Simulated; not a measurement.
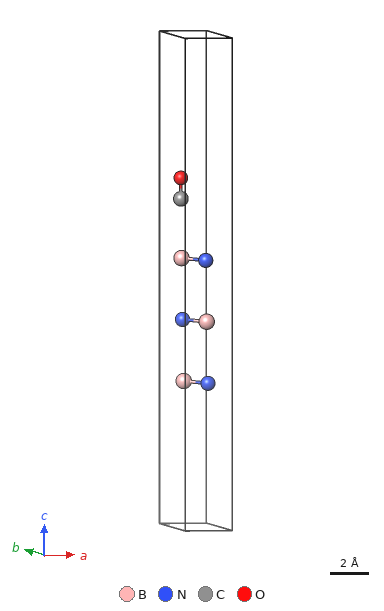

An orthographic ball-and-stick view of the structure, from the side at a slight tilt. The outline marks the simulation cell. Finite groups of bonded atoms are drawn whole.

B$_{3}$CN$_{3}$O, a = 2.51 Å, b = 2.51 Å, c = 26.77 Å, α = 90.00°, β = 90.00°, γ = 120.00°.

Calculation details: unnamed code, DFT PBE+D3(BJ), scalar-relativistic, plane waves, PAW; plane waves up to 420 eV, k-points on a 12×12×1 grid, Gaussian smearing of 0.05 eV, no spin polarisation.

How large a gap does the method give, if there is one?

Answer. A semiconductor at this level, with a gap of 0.15 eV on the k-mesh (the true edges may lie between mesh points, so the gap can be somewhat smaller).

The cell started as a structure as deposited in the Crystallography Open Database, from which, or from its relaxed cell, a slab was cut and an adsorbate added. The atoms were relaxed in a fixed cell with DFT PBE+D3(BJ), scalar-relativistic, plane waves, PAW, but for two held in place.

The PBE+D3(BJ) relaxation behind this (8 atoms in its input) took 3.2 min on one thread of Intel Xeon 6975P-C (Granite Rapids), with a peak memory of 0.51 GiB. The host was shared, so the time is rough. The program was a development build.
